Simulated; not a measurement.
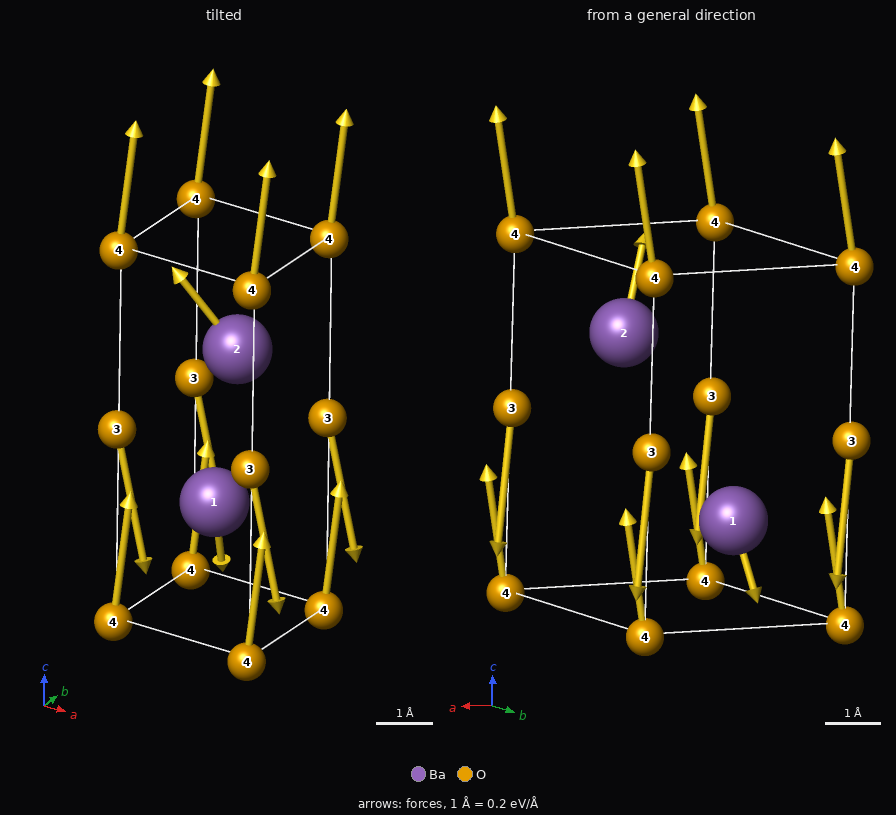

Crystal structure, spheres-only style, seen slightly off an axis and from a general direction. The edges of the simulation cell are marked. The arrows are the computed forces on the atoms.

System: BaO. Computational set-up: DFT PBEsol, scalar-relativistic, plane waves, PAW, plane-wave cutoff 420 eV, k-mesh 9×9×4, Gaussian smearing of 0.02 eV, no spin polarisation.

> Would an optimiser stop at this geometry?

No. The atoms still feel forces of up to about 0.49 eV/Å, far above a usual threshold of 0.01 to 0.03 eV/Å.

> How do the mean forces compare between the elements?

Mean magnitudes: about Ba 0.24 eV/Å, O 0.47 eV/Å.

The model was built from a structure listed in the Materials Project. The cell was then strained or its atoms displaced on purpose. It was the input of a calculation with the program.

Timing: the PBEsol single point behind this (4 atoms in its input) took 57 s of wall time on one thread (processor not recorded). The program was a development build.
